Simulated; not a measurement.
System: InSe, space group P-6m2, 8 atoms in the cell.

Space group P-6m2 (No. 187). a = 4.047 Å, b = 4.047 Å, c = 18.052 Å, α = 90.00°, β = 90.00°, γ = 120.00°
| atom | site | symmetry | x | y | z |
| --- | --- | --- | --- | --- | --- |
| In | 2h | 3m. | 0.3333 | 0.6667 | 0.0774 |
| In | 2g | 3m. | 0.0000 | 0.0000 | 0.4226 |
| Se | 2h | 3m. | 0.3333 | 0.6667 | 0.3530 |
| Se | 2i | 3m. | 0.6667 | 0.3333 | 0.1470 |

Computed with an electronic-structure code: LDA, built-in PAW, no spin polarisation, no spin-orbit coupling, 8×8×2 k mesh, 420 eV cutoff, Fermi-Dirac smearing of 0.05 eV.

Predict the main features of the band structure and density of states. The path is Γ–M–K–Γ–A–L–H–A|L–M|K–H.

A semiconductor. The gap along this path is 0.50 eV and direct: both edges lie at Γ. The top valence level at Γ is a single band, not degenerate (spin aside). The top valence band spans 1.5 eV and the lowest conduction band 2.0 eV. The direct gaps are 2.85 eV at L, 2.90 eV at M and 0.50 eV at Γ.

Spin-orbit coupling is left out, which matters for In and Se. The PAW data sets were made with another functional. LDA, GGA and most meta-GGA functionals understate gaps. Most measured crystals of this composition in the Crystallography Open Database have another space group (No. 160).

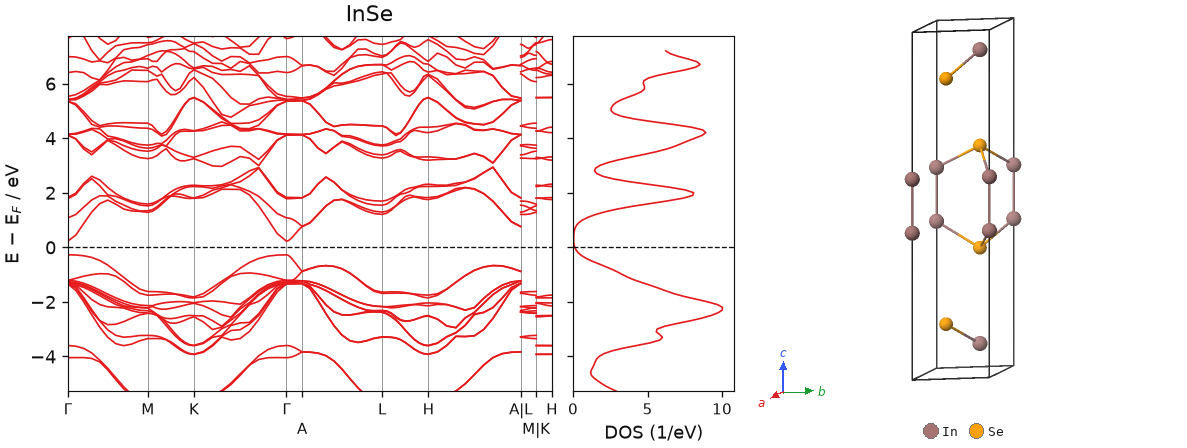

Band structure and density of states, beside the structure. Energies are counted from the Fermi level. The DOS curve is built from the levels of the k mesh with Gaussians 0.55 eV wide, which also blur the band edges; ripples of that width can come from the mesh.

Time and hardware: a run of the LDA band structure behind this (8 atoms in its input) took 36 s of wall time on 4 threads of Arm Neoverse V2, with a peak memory of 1.4 GiB. Launch command: `dft run input.yaml --threads 4 --pin off --max-ram 11264MiB --backend cpu --events-out ev --progress --plain --runs-dir out`. The host was shared, and the program was a development build.
